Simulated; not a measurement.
This input was run:

```
crystal:
  lattice:
    - [-1.6343324794, 1.6343324794, 5.4113955989]
    - [1.6343324794, -1.6343324794, 5.4113955989]
    - [1.6343324794, 1.6343324794, -5.4113955989]
  atoms:
    - { symbol: Hf, position: [0.3419528193, 0.3419528193, 0.0] }
    - { symbol: Hf, position: [0.6580471807, 0.6580471807, 0.0] }
    - { symbol: Pd, position: [0.0, 0.0, 0.0] }
basis:
  ecutwfc: 500
kpoints:
  mp_grid: { grid: [18, 18, 18] }
  band_path:
    path:
      - [[0.0, 0.0, 0.0], [0.0, 0.0, 0.5], [0.25, 0.25, 0.25], [0.0, 0.5, 0.0], [0.0, 0.0, 0.0], [0.5, 0.5, -0.5], [0.27280354, 0.72719646, -0.27280354]]
      - [[-0.27280354, 0.27280354, 0.27280354], [0.0, 0.0, 0.0]]
      - [[0.0, 0.0, 0.5], [-0.04560708, 0.04560708, 0.5]]
      - [[0.5, 0.5, -0.04560708], [0.5, 0.5, -0.5]]
    npoints: 14
hamiltonian:
  xc: r2scan
scf:
  occupations: { method: gaussian, width: 0.1 }
  n_extra_bands: 7
output:
  forces: true
  stress: true
  eigenvalues: true
  populations: true
  dos: { projected: true, de: 0.02, nscf_kmesh: { grid: [27, 27, 27] } }
  bader: true
  write_density: true
  write_potential: true
  elf: true
  volumetric_format: npy
```

Launched with:
```bash
dft run input.yaml --threads 1 --pin off --max-ram 2560MiB --backend cpu --events-out ev --progress --plain --runs-dir out
```

Predict the main features of the band structure. The path is Γ–X–P–N–Γ–M–S|S0–Γ|X–R|G–M.

A metal: 2 bands cross the Fermi level along this path. The last band that the electron count would fill rises to 0.41 eV above the Fermi level at Γ, leaving holes there, and the next band dips to 0.77 eV below it between P and N, holding electrons: an overlap of 1.18 eV. Bands cross the Fermi level on Γ–X, X–P, P–N, N–Γ, M–S, S0–Γ and G–M, and not on Γ–M and X–R. At Γ the nearest levels lie 1.70 eV below and 0.41 eV above the Fermi level.

Spin-orbit coupling is left out, which matters for Hf.

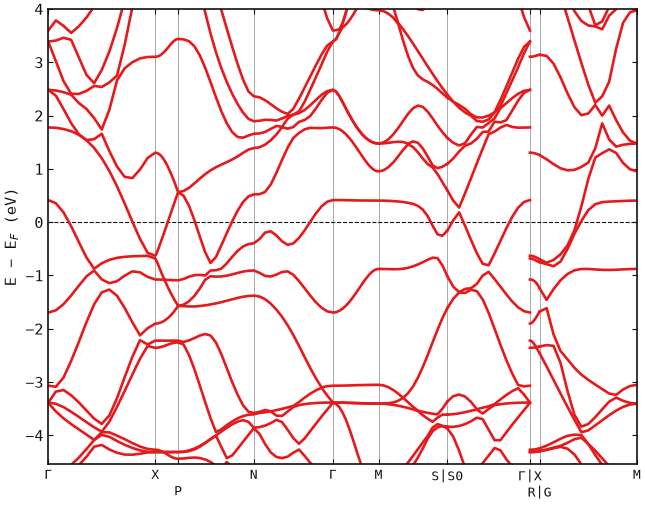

Band structure. Energies are counted from the Fermi level.

Timing: the r2SCAN single point behind this (3 atoms in its input) took 8.5 min of wall time on one thread of Arm Neoverse V1. The host was shared, and the program was a development build.
